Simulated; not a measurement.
**What a change does: band-structure calculation on TiS$_{3}$**

System: TiS$_{3}$ (P2₁/m, 8 atoms in the cell).
Method of run A: DFT, r2SCAN, plane waves, PAW, no spin polarisation.

The structure derives from an entry of the Crystallography Open Database. The geometry comes from this level: r2scan-rvv10. Text and figures count atoms from 1; the logs count them from 0 in places.

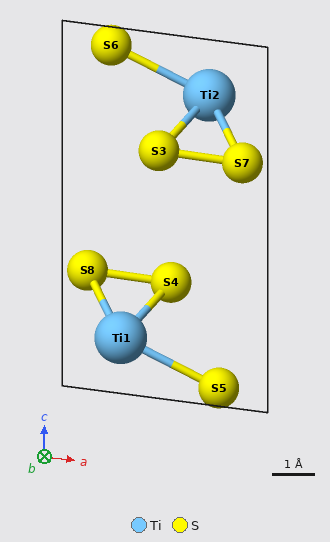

Figure 1. The input geometry (ball-and-stick view of the cell of the calculation, along the b axis; atoms are numbered from 1 in the order of the input). Near neighbours in the crystal (not all of them lie inside the picture): Ti has 8 S at 2.46 to 2.66 Å; S has 1 S at 2.04 Å and 2 Ti at 2.48 to 2.49 Å; S has 4 Ti at 2.46 to 2.66 Å.

## Input, run A
```yaml
crystal:
  lattice:
    - [4.9964461918, 0.0, 0.0081753442]
    - [0.0, 3.403084695, 0.0]
    - [-1.1565837828, 0.0, 8.7403397851]
  atoms:
    - { symbol: Ti, position: [0.2845265514, 0.25, 0.1523847496] }
    - { symbol: Ti, position: [0.7154734486, 0.75, 0.8476152504] }
    - { symbol: S, position: [0.4706615464, 0.25, 0.6779756755] }
    - { symbol: S, position: [0.5293384536, 0.75, 0.3220243245] }
    - { symbol: S, position: [0.7618575021, 0.25, 0.0500769748] }
    - { symbol: S, position: [0.2381424979, 0.75, 0.9499230252] }
    - { symbol: S, position: [0.8772581621, 0.25, 0.6746777042] }
    - { symbol: S, position: [0.1227418379, 0.75, 0.3253222958] }
kpoints:
  mp_grid: { grid: [6, 8, 4] }
  band_path:
    path:
      - [0.0, 0.0, 0.0]
      - [0.0, 0.5, 0.0]
      - [0.0, 0.5, 0.5]
      - [0.0, 0.0, 0.5]
      - [-0.5, 0.0, 0.5]
      - [-0.5, 0.5, 0.5]
      - [-0.5, 0.5, 0.0]
      - [-0.5, 0.0, 0.0]
    npoints: 1
hamiltonian:
  xc: r2scan
scf:
  occupations: { method: fixed }
  n_extra_bands: 6
output:
  forces: true
  stress: true
  eigenvalues: true
```

Command:
```bash
dft run input.yaml --threads 2 --pin off --max-ram 3686MiB --backend cpu --events-out ev --progress --plain --runs-dir out
```

Hardware: 2 threads of Intel Xeon @ 2.50GHz (Skylake/Cascade Lake), 64 GiB of memory available, shared host.

## Output, shortened to warnings, some set-up lines, iterations and results (run A)
```
Basis set: ecut = 500 eV, 3775 PW (Γ), exchange–correlation on 160×100×288 points (64 copies of the dense FFT grid, shifted against one another)
Symmetry: 4 space group operations
k-points: 70 of 192
Initial density: superposition of atomic densities (neutral atoms: chi_scale 0, normalization atom), corrected by the library's trained network
[...]
SCF iter   1: F=—  HF=-10452.594705 eV  |F-HF|=—  |Δ(HF+E_count)|=         —  Δρ=1.68e-2  dr2=6.38e-1  dr2_τ=1.23e-1  ethr=1.77e-3  ⟨swp⟩=5.0  Hψ=9429  notcnv=0  defer=225
SCF iter   2: F=—  HF=-10452.727390 eV  |F-HF|=—  |Δ(HF+E_count)|=   1.33e-1  Δρ=1.15e-2  dr2=3.25e-1  dr2_τ=2.98e-2  ethr=1.06e-3  ⟨swp⟩=3.9  Hψ=5610  notcnv=0  defer=254
SCF iter   3: F=—  HF=-10452.699423 eV  |F-HF|=—  |Δ(HF+E_count)|=   2.80e-2  Δρ=4.07e-3  dr2=2.42e-2  dr2_τ=8.19e-4  ethr=5.41e-4  ⟨swp⟩=2.6  Hψ=3432  notcnv=0  defer=229
SCF iter   4: F=—  HF=-10452.701476 eV  |F-HF|=—  |Δ(HF+E_count)|=   2.05e-3  Δρ=1.24e-3  dr2=2.15e-3  dr2_τ=1.57e-4  ethr=4.03e-5  ⟨swp⟩=2.3  Hψ=3631  notcnv=0  defer=277
SCF iter   5: F=—  HF=-10452.701867 eV  |F-HF|=—  |Δ(HF+E_count)|=   3.91e-4  Δρ=2.47e-4  dr2=1.26e-4  dr2_τ=9.40e-6  ethr=3.59e-6  ⟨swp⟩=2.4  Hψ=3861  notcnv=0  defer=280
SCF iter   6: F=—  HF=-10452.701894 eV  |F-HF|=—  |Δ(HF+E_count)|=   2.76e-5  Δρ=7.16e-5  dr2=1.10e-5  dr2_τ=2.54e-7  ethr=2.10e-7  ⟨swp⟩=2.3  Hψ=3682  notcnv=0  defer=172
SCF iter   7: F=—  HF=-10452.701831 eV  |F-HF|=—  |Δ(HF+E_count)|=   6.32e-5  Δρ=1.22e-5  dr2=3.29e-7  dr2_τ=8.80e-9  ethr=1.84e-8  ⟨swp⟩=2.4  Hψ=3914  notcnv=0  defer=141
SCF iter   8: F=-10452.701831 eV  HF=-10452.701831 eV  |F-HF|=4.65e-8  |Δ(HF+E_count)|=   1.04e-7  Δρ=4.85e-6  dr2=6.58e-8  dr2_τ=2.00e-9  ethr=1.67e-10  ⟨swp⟩=11.2  Hψ=11720 …
SCF 1 converged in 8 iterations: F = -10452.701831 eV  dr2 = 6.58e-8
NSCF: frozen V_eff on 8 k-points
SCF converged after 8 iterations
Free energy (F): -10452.701831 eV
Harris-Foulkes:  -10452.701831 eV  (|F-HF|=4.65e-8)
Internal energy: -10452.701831 eV  (E = F + TS)
E sigma→0 (E₀):  -10452.701831 eV
Fermi energy:    7.750297 eV
--- Per-component energies (eV) ---
  E_band       = -455.932048
  E_kinetic    = 1187.453609
  E_local      = -3694.042890  (includes V_loc(G=0)·N_el)
  E_nonlocal   = 182.424740
  E_hartree    = 1523.502048
  E_xc         = -739.045766
  E_vxc        = -836.289958  (∫ρ·V_xc dr)
  E_paw        = -5768.235336  (= ΣΔE_a)
  E_vpaw       = -387.276274  (= ΣTr[D̂ρ^β])
  E_aug_tail   = 0.000186  (compensation charges beyond the density's cutoff)
  E_vtau       = 44.806883  (kinetic-family band-sum trace: ∫τ·v_τ [+ j·A + Jᵃ·Aᵃ] dr)
  E_ewald      = -3143.592906
  E_core_change = -1.165515  (= ΣΔE_core)
  E_smearing   = -0.000000  (= −TS)
  E_closure    = -0.000000  (closes the sum)
  Σ components = -10452.701831   (vs F -10452.701831, Δ=0.00e0)
--- Forces (eV/Å), atoms counted from 1 ---
  atom   1  Ti     0.00206007    -0.00000000     0.00163685
  atom   2  Ti    -0.00206007     0.00000000    -0.00163685
  atom   3  S      0.06641038    -0.00000000     0.01992602
  atom   4  S     -0.06641038     0.00000000    -0.01992602
  atom   5  S      0.00154588     0.00000000    -0.01436312
  atom   6  S     -0.00154588    -0.00000000     0.01436312
  atom   7  S     -0.06244865     0.00000000     0.01817823
  atom   8  S      0.06244865     0.00000000    -0.01817823
  max |Σ_I F_I| component: 0.00e0 eV/Å
--- Stress (GPa, compression-positive) ---
        0.832833      -0.000000      -0.006140
       -0.000000       1.046090      -0.000000
       -0.006140      -0.000000       1.049055
  P = ⅓ Tr σ = 0.9760 GPa (9.760 kbar)
```

Run B used a changed input.

## The two runs side by side

| quantity | run A | run B |
| --- | --- | --- |
| outcome | converged | converged |
| free energy per atom (eV) | −1306.5877 | −1302.4364 |
| gap on the mesh (eV) | 0.50 | 0.24 |
| pressure (GPa) | 0.98 | 1.94 |
| largest force (eV/Å) | 0.069 | 0.274 |
| SCF iterations | 8 | 8 |
| irreducible k-points | 70 | 70 |
| plane waves at Γ | 3775 | 2897 |
| wall time (shared host) | 30 s | 15 s |

What was changed in the input?

The change (lines with − go, lines with + come):
```diff
-  xc: r2scan
+  xc: pbe
```

The total energies belong to different methods, so their difference says nothing on which is more stable or more accurate. The gap on the mesh goes from 0.50 to 0.24 eV. The pressure goes from 0.98 to 1.94 GPa. The largest force goes from 0.069 to 0.274 eV/Å. The functional changes from r2SCAN to PBE. The number of SCF iterations is the same. The default cutoff goes from 500 to 420 eV with the change. The plane waves at Γ go from 3775 to 2897. On the same kind of shared host run B took about 0.49 times as long.

## Output, shortened to warnings, some set-up lines, iterations and results (run B)
```
Basis set: ecut = 420 eV, 2897 PW (Γ), exchange–correlation on 72×48×120 points (8 copies of the dense FFT grid, shifted against one another)
Symmetry: 4 space group operations
k-points: 70 of 192
Initial density: superposition of atomic densities (neutral atoms: chi_scale 0, normalization atom), corrected by the library's trained network
[...]
SCF iter   1: F=—  HF=-10419.507311 eV  |F-HF|=—  |Δ(HF+E_count)|=         —  Δρ=5.79e-3  dr2=1.43e-1  ethr=1.77e-3  ⟨swp⟩=5.0  Hψ=9386  notcnv=0  defer=235
SCF iter   2: F=—  HF=-10419.491736 eV  |F-HF|=—  |Δ(HF+E_count)|=   1.56e-2  Δρ=3.26e-3  dr2=2.12e-2  ethr=2.38e-4  ⟨swp⟩=2.0  Hψ=3231  notcnv=0  defer=270
SCF iter   3: F=—  HF=-10419.492697 eV  |F-HF|=—  |Δ(HF+E_count)|=   9.61e-4  Δρ=2.69e-3  dr2=1.97e-2  ethr=3.53e-5  ⟨swp⟩=3.1  Hψ=3864  notcnv=0  defer=276
SCF iter   4: F=—  HF=-10419.491209 eV  |F-HF|=—  |Δ(HF+E_count)|=   1.49e-3  Δρ=8.84e-4  dr2=1.21e-3  ethr=3.28e-5  ⟨swp⟩=2.4  Hψ=3263  notcnv=0  defer=280
SCF iter   5: F=—  HF=-10419.491292 eV  |F-HF|=—  |Δ(HF+E_count)|=   8.27e-5  Δρ=1.70e-4  dr2=5.47e-5  ethr=2.02e-6  ⟨swp⟩=2.0  Hψ=3656  notcnv=0  defer=280
SCF iter   6: F=—  HF=-10419.491454 eV  |F-HF|=—  |Δ(HF+E_count)|=   1.63e-4  Δρ=4.56e-5  dr2=4.24e-6  ethr=9.11e-8  ⟨swp⟩=2.0  Hψ=3900  notcnv=0  defer=161
SCF iter   7: F=—  HF=-10419.491457 eV  |F-HF|=—  |Δ(HF+E_count)|=   2.58e-6  Δρ=1.38e-5  dr2=5.03e-7  ethr=7.07e-9  ⟨swp⟩=2.1  Hψ=3668  notcnv=0  defer=161
SCF iter   8: F=-10419.491457 eV  HF=-10419.491457 eV  |F-HF|=1.68e-9  |Δ(HF+E_count)|=   3.87e-7  Δρ=3.72e-6  dr2=4.03e-8  ethr=1.67e-10  ⟨swp⟩=11.2  Hψ=11688  notcnv=0
SCF 1 converged in 8 iterations: F = -10419.491457 eV  dr2 = 4.03e-8
NSCF: frozen V_eff on 8 k-points
SCF converged after 8 iterations
Free energy (F): -10419.491457 eV
Harris-Foulkes:  -10419.491457 eV  (|F-HF|=1.68e-9)
Internal energy: -10419.491457 eV  (E = F + TS)
E sigma→0 (E₀):  -10419.491457 eV
Fermi energy:    7.919904 eV
--- Per-component energies (eV) ---
  E_band       = -409.195041
  E_kinetic    = 1188.348820
  E_local      = -3706.025364  (includes V_loc(G=0)·N_el)
  E_nonlocal   = 185.150274
  E_hartree    = 1532.022684
  E_xc         = -780.286526
  E_vxc        = -772.190647  (∫ρ·V_xc dr)
  E_paw        = -5695.108692  (= ΣΔE_a)
  E_vpaw       = -368.514759  (= ΣTr[D̂ρ^β])
  E_aug_tail   = 0.000253  (compensation charges beyond the density's cutoff)
  E_ewald      = -3143.592906
  E_smearing   = -0.000000  (= −TS)
  E_closure    = 0.000000  (closes the sum)
  Σ components = -10419.491457   (vs F -10419.491457, Δ=0.00e0)
--- Forces (eV/Å), atoms counted from 1 ---
  atom   1  Ti     0.00076198    -0.00000000     0.00432253
  atom   2  Ti    -0.00076198     0.00000000    -0.00432253
  atom   3  S     -0.26853712    -0.00000000     0.02244357
  atom   4  S      0.26853712     0.00000000    -0.02244357
  atom   5  S     -0.00051333    -0.00000000     0.08674200
  atom   6  S      0.00051333     0.00000000    -0.08674200
  atom   7  S      0.27390394     0.00000000     0.01653324
  atom   8  S     -0.27390394     0.00000000    -0.01653324
  max |Σ_I F_I| component: 5.55e-17 eV/Å
--- Stress (GPa, compression-positive) ---
        2.177106      -0.000000       0.019168
       -0.000000       1.561316      -0.000000
        0.019168      -0.000000       2.082228
  P = ⅓ Tr σ = 1.9402 GPa (19.402 kbar)
```
